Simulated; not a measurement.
Si

The calculation's input:

```
crystal:
  lattice:
    - [4.713235, 2.721188, 1.883999]
    - [-4.713235, 2.721188, 1.883999]
    - [0.0, -5.442375, 1.883999]
  atoms:
    - { symbol: Si, position: [0.01710199999999996, 0.714911, 0.51876] }
    - { symbol: Si, position: [0.982898, 0.285089, 0.481239] }
    - { symbol: Si, position: [0.712845, 0.712845, 0.712845] }
    - { symbol: Si, position: [0.285089, 0.481239, 0.982898] }
    - { symbol: Si, position: [0.4812389999999999, 0.982898, 0.28508899999999987] }
    - { symbol: Si, position: [0.714911, 0.51876, 0.01710199999999999] }
    - { symbol: Si, position: [0.287155, 0.287155, 0.28715500000000005] }
    - { symbol: Si, position: [0.51876, 0.01710199999999999, 0.714911] }
basis:
  ecutwfc: 470.0
kpoints:
  mp_grid:
    grid: [5, 5, 5]
  band_path:
    path:
      - [0.0, 0.0, 0.0]
      - [0.5, 0.0, 0.0]
      - [0.5, -0.5, 0.5]
      - [0.24656, -0.75344, 0.24656]
    npoints: 4
hamiltonian:
  xc: pbe
scf:
  n_extra_bands: 8
  occupations:
    method: gaussian
    width: 0.05
output:
  write_density: true
  write_potential: true
  volumetric_format: npy
  elf: true
  dos:
    de: 0.1
    nscf_kmesh:
      kspacing: 0.2
  eigenvalues: true
```

Launched as:

```sh
python run_bands.py
```

Below, planes, directions and counts refer to the conventional cell (a = 9.43 Å, b = 9.43 Å, c = 5.65 Å, α = 90.00°, β = 90.00°, γ = 120.00°).

Space group R-3; a cell that goes back to a database of computed crystals (as listed there, or changed since), not necessarily the ambient phase.

Level of theory: DFT PBE, plane waves, PAW.

What can the converged valence pseudo-density and electron localisation function tell about the bonding?

Si–Si (2.41 Å): ρ at the midpoint is about 0.52 e/Å³; the ELF peaks at about 0.95 between the atoms (a covalent bond).

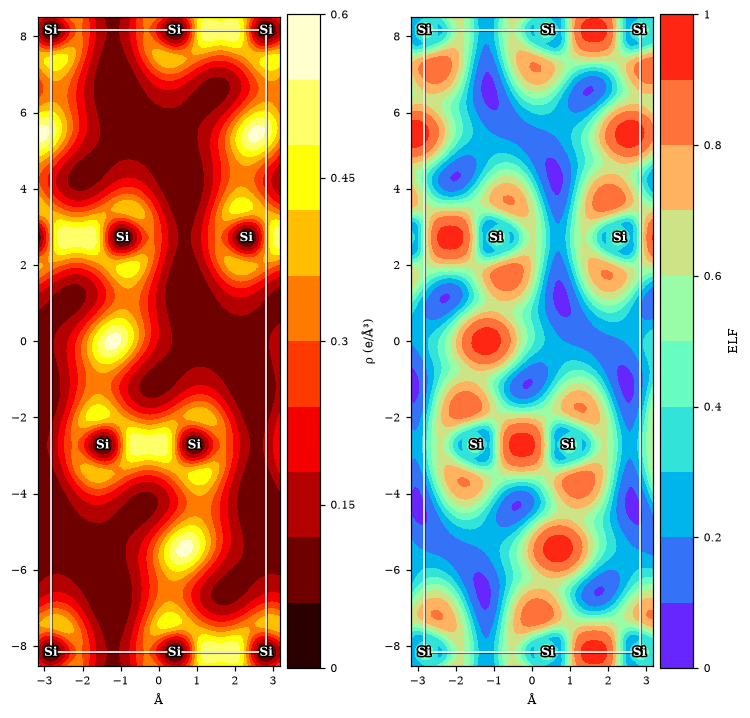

Computed valence pseudo-density and electron localisation function on the (110) plane of the conventional cell, in this order. Atoms just off the plane (Si, 0.9 Å away) can leave unmarked features too.

In a PAW calculation such maps are meaningful between the atoms, not at the nuclei.

The run behind this (8 atoms in its input) needed 9.9 s on one thread of Arm Neoverse V2. The host was shared, and the program was a development build.
